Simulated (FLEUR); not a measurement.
## A series of single points on Cd

System: Cd (Im-3m, 1 atom in the cell).
Method: Kohn-Sham DFT of a periodic cell, PBE, all-electron, no spin polarisation (FLEUR MaX-R8.1 (later development tree)).

The 7 runs differ only in the geometry, by an even scaling of the cell at fixed fractional positions. The structure derives from a Materials Project entry.

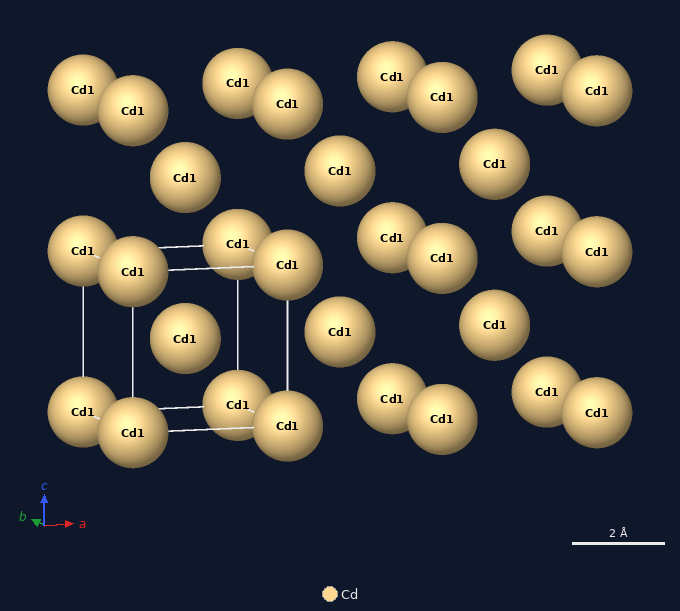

Figure 1. The structure of run 4 (spheres-only view of the cell 2 times as large as that of the calculation, set on its symmetry axes, repeated 3 × 1 × 2, seen slightly off an axis; atoms are numbered from 1 in the order of the input).

### Input of run 4
```
<?xml version="1.0" encoding="UTF-8" standalone="no"?>
<fleurInput fleurInputVersion="0.39">
   <comment>
      Cd                                                                                                  
   </comment>
   <calculationSetup>
      <cutoffs Kmax="3.8" Gmax="11.8" GmaxXC="11.8" numbands="0"/>
      <scfLoop itmax="60" minDistance="0.00001" maxIterBroyd="15" imix="Anderson" alpha="0.05" precondParam="0.0" spinf="2.0" sdNocoIR="T"/>
      <coreElectrons ctail="T" frcor="F" kcrel="0" coretail_lmax="0"/>
      <xcFunctional name="pbe" relativisticCorrections="F"/>
      <magnetism jspins="1"/>
      <soc l_soc="F" theta="0.0" phi="0.0" spav="F"/>
      <expertModes spex="0" secvar="F"/>
      <geometryOptimization l_f="T" forcealpha="1.0" forcemix="BFGS" epsdisp="0.0005" epsforce="0.0002"/>
      <ldaU l_linMix="F" mixParam="0.05" spinf="1.0"/>
   </calculationSetup>
   <cell>
      <bzIntegration valenceElectrons="20.0" mode="hist" fermiSmearingEnergy="0.00183747">
         <kPointListSelection listName="default-1"/>
         <!-- k-points included here -->
         <xi:include xmlns:xi="http://www.w3.org/2001/XInclude" href="kpts.xml"> </xi:include>
      </bzIntegration>
      <!-- symmetry operations included here -->
      <xi:include xmlns:xi="http://www.w3.org/2001/XInclude" href="sym.xml"> </xi:include>
      <bulkLattice scale="1.0">
         <bravaisMatrix>
            <row-1>   -3.3718798980985207     3.3718798980985207     3.3718798980985207</row-1>
            <row-2>    3.3718798980985207    -3.3718798980985207     3.3718798980985207</row-2>
            <row-3>    3.3718798980985207     3.3718798980985207    -3.3718798980985207</row-3>
         </bravaisMatrix>
      </bulkLattice>
   </cell>
   <atomSpecies>
      <species name="Cadmium (Cd)" element="Cd" atomicNumber="48">
         <mtSphere radius="2.65" gridPoints="879" logIncrement="0.015"/>
         <atomicCutoffs lmax="11" lnonsphr="8"/>
         <electronConfig flipSpins="F">
            <coreConfig>(1s1/2) (2s1/2) (2p1/2) (2p3/2) (3s1/2) (3p1/2) (3p3/2) (3d3/2) (3d5/2)</coreConfig>
            <valenceConfig>(4s1/2) (4p1/2) (4p3/2) (5s1/2) (4d3/2) (4d5/2)</valenceConfig>
         </electronConfig>
         <energyParameters s="5" p="5" d="4" f="4"/>
         <lo type="SCLO" l="0" n="4" eDeriv="0"/>
         <lo type="SCLO" l="1" n="4" eDeriv="0"/>
         <lo type="SCLO" l="1" n="4" eDeriv="1"/>
         <lo type="SCLO" l="2" n="4" eDeriv="2"/>
         <lo type="SCLO" l="3" n="4" eDeriv="2"/>
      </species>
   </atomSpecies>
   <atomGroups>
      <atomGroup species="Cadmium (Cd)">
         <relPos label="                   1">.0000000000 .0000000000 .0000000000</relPos>
         <force calculate="T" relaxXYZ="TTT"/>
      </atomGroup>
   </atomGroups>
   <output dos="F" band="F" slice="F">
      <checks vchk="F" cdinf="F"/>
      <bandDOS minEnergy="-.5*Htr" maxEnergy="0.5*Htr" sigma="0.015" storeEVData="T"/>
      <vacuumDOS vacdos="F" integ="F" star="F" nstars="0" locx1="0.0" locy1="0.0" locx2="0.0" locy2="0.0" nstm="0" tworkf="0.0"/>
      <unfoldingBand unfoldBand="F" supercellX="1" supercellY="1" supercellZ="1"/>
      <plotting iplot="0" polar="F">
         <plot TwoD="T" vec1="  1.0  0.0  0.0" vec2="  0.0  1.0  0.0" vec3="  0.0  0.0  1.0" zero="  0.0  0.0  0.0" file="plot"/>
      </plotting>
      <chargeDensitySlicing numkpt="0" minEigenval="0.0" maxEigenval="0.0" nnne="0" pallst="F"/>
      <specialOutput eonly="F"/>
      <moessbauerParams electricFieldGradient="T" isomerShift="T" coreHyperfine="T" valenceHyperfine="T"/>
      <magneticCircularDichroism mcd="F" energyLo="-10.0" energyUp="0.0"/>
   </output>
  <!-- We include the file relax.xml here to enable relaxations (see documentation) -->
  <xi:include xmlns:xi="http://www.w3.org/2001/XInclude" href="relax.xml"> <xi:fallback/> </xi:include>
</fleurInput>
```

Command:
```bash
inpgen -f crystal.txt -profile fastHighL; fleur_MPI
```

Lattice vectors (Å) and fractional positions of run 4:
```
  -1.784322    1.784322    1.784322
   1.784322   -1.784322    1.784322
   1.784322    1.784322   -1.784322
Cd  0.000000  0.000000  0.000000
```

Run 6 has the same physical settings and fractional positions; its lattice vectors (Å) are:
```
  -1.807803    1.807803    1.807803
   1.807803   -1.807803    1.807803
   1.807803    1.807803   -1.807803
```

### Results, with one run withheld

```csv
run,volume per atom (Å³),"free energy per atom, from the lowest run given (meV)"
1,21.360,23.75
2,21.815,13.66
3,22.269,6.59
4,22.724,2.14
5,23.178,0.00
6,23.633,?
7,24.087,1.42
```

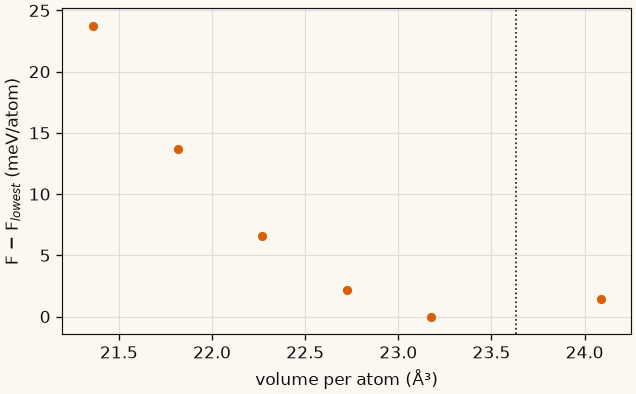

Figure 2. Free energy per atom of the runs given; the dotted line marks run 6.

Fit the runs given and predict run 6.

A cubic polynomial in V^(−2/3) (the Birch–Murnaghan form), fitted to the 6 runs given, misses them by under 0.01 meV per atom. With x = V^(−2/3) − 0.12531 Å⁻², it reads F = 3.6161 + 2480 x + 4.0116e+05 x² + 3.3029e+06 x³ (meV per atom). At run 6 it gives −0.16 meV per atom, and the run itself gives −0.34. The fit has its minimum at 23.441 Å³ per atom, where V d²F/dV² gives 33.4 GPa: the bulk modulus at this level, since symmetry fixes the shape and the positions.

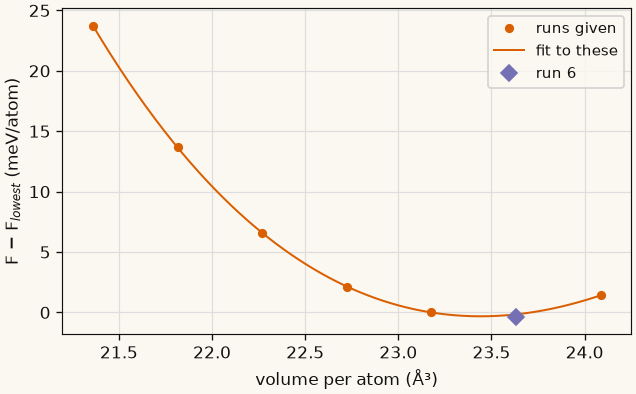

Figure 3. The fit and the withheld run.

### Output (run 6)
```
Welcome to FLEUR        (www.flapw.de)
      MaX-Release 8.1          (www.max-centre.eu)

 ========== k-point set info ==========
 Selected k-point list: default-1
 k-point list type: mesh
 10 x 10 x 10
 Number of k points: 47

 ------------Calculation Setup---------------------------
 Number of MPI-tasks      :            1
 Number of PE/node        :            1
 Number of OMP-threads    :            1
 Most efficient MPI parallelization for:
           1          47
 Additional eigenvalue parallelization possible
 Number of basis functions:          199
 Approximate size of matrices (H+S) per k-point:         0.001 GB
 --------------------------------------------------------

 Iteration:     1   Distance:       4.91034065 me/bohr^3

 Iteration:     2   Distance:       4.49017168 me/bohr^3

 Iteration:     3   Distance:       2.49912700 me/bohr^3

 Iteration:     4   Distance:       0.38254217 me/bohr^3

 Iteration:     5   Distance:       0.46682507 me/bohr^3

 Iteration:     6   Distance:       0.09334052 me/bohr^3

 Iteration:     7   Distance:       0.09595820 me/bohr^3

 Iteration:     8   Distance:       0.00445350 me/bohr^3

 Iteration:     9   Distance:       0.00352057 me/bohr^3

 Iteration:    10   Distance:       0.00037522 me/bohr^3

 Iteration:    11   Distance:       0.00007374 me/bohr^3

 Iteration:    12   Distance:       0.00007343 me/bohr^3

 Iteration:    13   Distance:       0.00000215 me/bohr^3

 ********************************************************************
 Run finished successfully
 Stop message:
   all done
 ********************************************************************
```

Wall time of the runs: PBE equation of state (6 runs), 13 to 15 s each; PBE single point, 28 s. They ran on one thread of Intel Xeon Platinum 8259CL (Skylake/Cascade Lake). Each time covers all that its run computed. The hosts were shared with other jobs.
